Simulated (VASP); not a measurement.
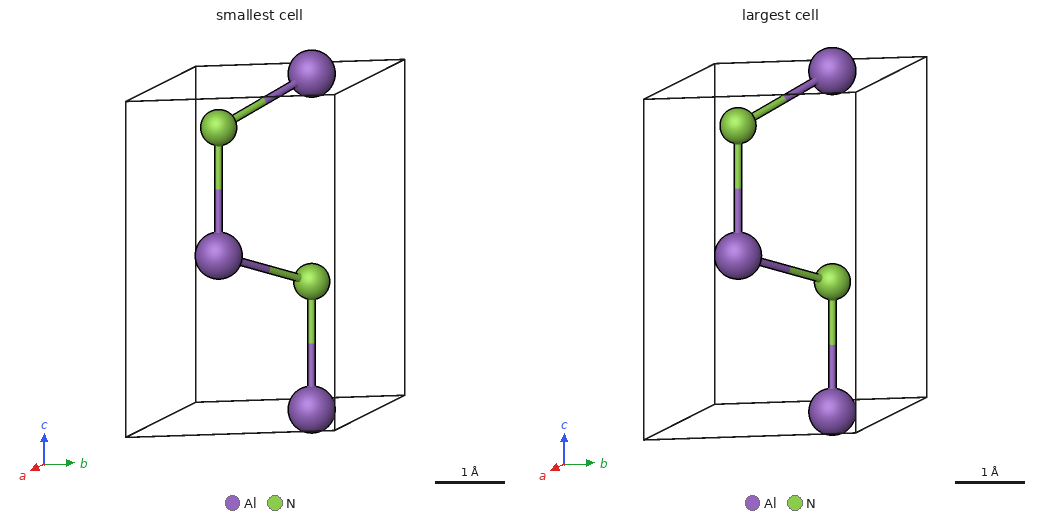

AlN, wurtzite, space group P6₃mc (No. 186), relaxed (cell and atoms, zero pressure) with nine functionals; the smallest and the largest of the relaxed conventional cells are drawn to one scale (sticks follow a distance rule). The start was a structure as deposited in the Crystallography Open Database.

Alike in all runs: VASP 6.6.1; VASP's PAW PBE potentials, release 64 (Al, N); cutoff 600 eV; k mesh 7 × 7 × 5 on the run's cell of 4 atoms; occupations fermi-dirac, width 0.05 eV; no spin polarisation; no spin-orbit coupling.

| level | volume (Å³/atom) | a (Å) | c (Å) | gap (eV) |
| --- | --- | --- | --- | --- |
| SCAN | 10.35 | 3.100 | 4.974 | 4.96 |
| optB88-vdW | 10.56 | 3.121 | 5.010 | 4.27 |
| PW91 | 10.61 | 3.126 | 5.016 | 4.11 |
| revPBE | 10.76 | 3.141 | 5.038 | 3.99 |
| r2SCAN | 10.39 | 3.104 | 4.981 | 4.94 |
| vdW-DF-cx | ? | ? | ? | ? |
| PBEsol | 10.45 | 3.112 | 4.986 | 4.12 |
| RPBE | 10.80 | 3.145 | 5.045 | 3.97 |
| PBE | 10.62 | 3.127 | 5.018 | 4.06 |

### What does vdW-DF-cx give?

Volume 10.52 Å³/atom; a 3.117 Å; c 5.001 Å; gap 4.18 eV. That is between PBEsol and optB88-vdW in volume.

### Order the levels by the relaxed volume, smallest first.

SCAN (10.35 Å³/atom), r2SCAN (10.39 Å³/atom), PBEsol (10.45 Å³/atom), vdW-DF-cx (10.52 Å³/atom), optB88-vdW (10.56 Å³/atom), PW91 (10.61 Å³/atom), PBE (10.62 Å³/atom), revPBE (10.76 Å³/atom), RPBE (10.80 Å³/atom). Rows within a few tenths of a per cent can't be told apart.

Gaps are the least found on the k-mesh; a mesh with odd divisions misses some points on the zone boundary, so where the band edges lie there the true gap is smaller.

Caveat: rows whose functional differs from that of their potentials carry a shift in pressure and volume, which can reorder them.

Timing: 9 timed runs behind this (inputs of 4 atoms) needed 27 s to 2.8 min of wall time each (median 32 s), on one MPI rank of Intel Xeon Platinum 8375C (Ice Lake). Among them: PW91 cell relaxation, 27 s; revPBE cell relaxation, 28 s; RPBE cell relaxation, 28 s; optB88-vdW cell relaxation, 2.2 min; vdW-DF-cx cell relaxation, 2.3 min; SCAN cell relaxation, 2.8 min. Launch command: `mpirun -np 1 vasp_std > vasp.out`. Each time covers all that its run computed. The hosts were shared, so the times are rough.
